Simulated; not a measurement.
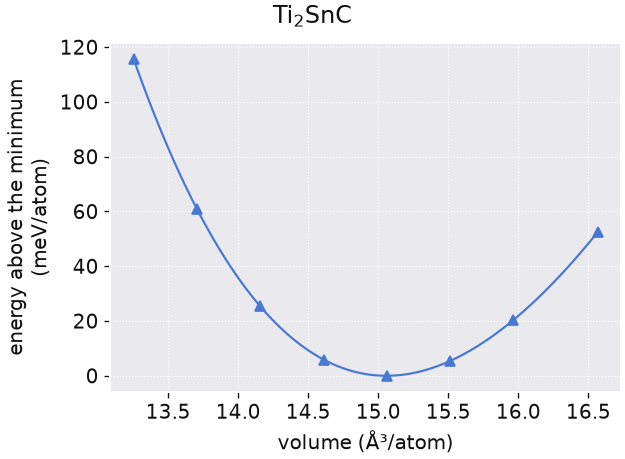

The picture above shows the energy above the minimum against volume for Ti₂SnC, space group P6_3/mmc (No. 194).

The given structure:
```cif
data_structure
_symmetry_space_group_name_H-M 'P 1'
_symmetry_Int_Tables_number 1
_cell_length_a 3.1758
_cell_length_b 3.1758
_cell_length_c 13.7938
_cell_angle_alpha 90.000
_cell_angle_beta 90.000
_cell_angle_gamma 120.000
_cell_volume 120.48
loop_
_atom_site_label
_atom_site_type_symbol
_atom_site_fract_x
_atom_site_fract_y
_atom_site_fract_z
_atom_site_occupancy
Ti1 Ti 0.33333 0.66667 0.08048 1
Ti2 Ti 0.33333 0.66667 0.41952 1
Ti3 Ti 0.66667 0.33333 0.58048 1
Ti4 Ti 0.66667 0.33333 0.91952 1
Sn1 Sn 0.33333 0.66667 0.75000 1
Sn2 Sn 0.66667 0.33333 0.25000 1
C1 C 0.00000 0.00000 0.00000 1
C2 C 0.00000 0.00000 0.50000 1
```

Computed with an electronic-structure code: third-order Birch-Murnaghan fit to density functional energies at scaled volumes of the given relaxed cell, shape and atoms relaxed at each volume (as far as symmetry leaves them free); energies count from the fitted minimum; plane waves with PAW datasets, Γ-centred k mesh. Level: PBE, no spin polarisation.

- wave cutoff: 420 eV
- k mesh: 12×12×4
- occupations: Gaussian
- smearing width: 0.1 eV

From this curve and the settings, what does the calculation give for the pressure at the same points?

The pressure falls from 23.16 GPa at volume 13.253 Å³/atom to −10.01 GPa at 16.566 Å³/atom, and changes sign near 15.06 Å³/atom.

```
volume (Å³/atom)  pressure (GPa)
          13.253           23.16
          13.705           15.84
          14.157            9.64
          14.609            4.40
          15.060           -0.02
          15.512           -3.72
          15.964           -6.79
          16.566          -10.01
```

Wall times with 8 atoms in the input, where recorded: PBE cell relaxation, 50 s; PBE fixed-volume relaxation (7 runs), 41 to 60 s each. They ran on 2 threads of Arm Neoverse V1. Launch command: `dft run input.yaml --threads 2 --pin off --max-ram 5120MiB --backend cpu --events-out ev --progress --plain --runs-dir out`. The times give a sense of scale, and aren't a controlled comparison. The hosts were shared with other jobs. The program was a development build.
